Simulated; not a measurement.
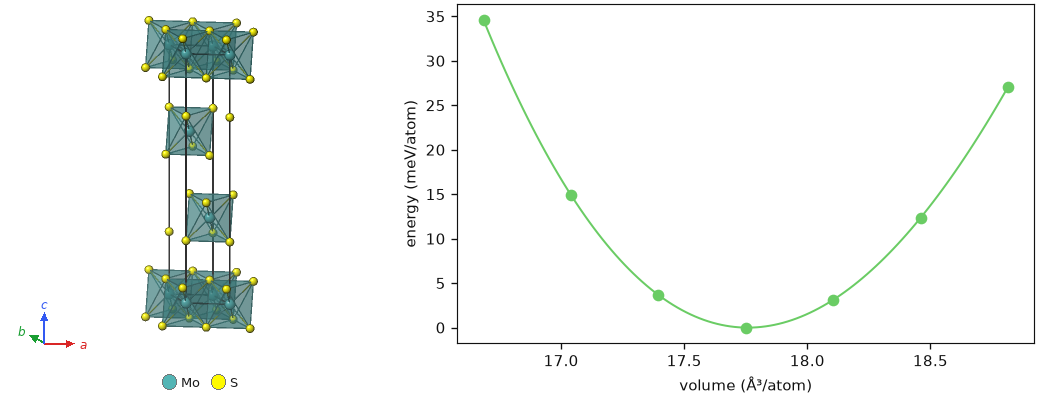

Energy against volume for MoS₂, space group R-3m (No. 166). The conventional cell is drawn beside the plot.

A third-order Birch–Murnaghan fit gives V0 = 17.76 Å³/atom, B0 = 153 GPa and B′ = 4.4. The energy is 34.63 meV/atom at volume 16.685 Å³/atom and 27.05 meV/atom at 18.815 Å³/atom; the lowest computed point is at volume 17.750 Å³/atom (0.00 meV/atom).

Method: plane-wave DFT, no spin polarisation; energies at scaled volumes of the given cell, shape and fractions fixed, counted from the fit's minimum, third-order Birch-Murnaghan fit. Level: LDA.

- k mesh: 10×10×10
- occupations: Fermi–Dirac
- smearing width: 0.05 eV
- potentials: built-in PAW
- wave cutoff: 420 eV
- density cutoff: 1680 eV

Structure:
```
CELL_PARAMETERS angstrom
1.58550 0.91539 6.11500
-1.58550 0.91539 6.11500
0.00000 -1.83078 6.11500
ATOMIC_POSITIONS crystal
Mo 0.00000 0.00000 0.00000
S 0.25000 0.25000 0.25000
S 0.75000 0.75000 0.75000
```

Caveats: the atomic fractions, and in a volume scan the shape, are frozen while scaling, which makes layered, chain and framework solids too stiff.

Cost: a run of the LDA equation of state behind this (3 atoms in its input) took 33 s on one thread of Intel Xeon at 2.3 GHz. The host was shared with other jobs. The program was a development build.
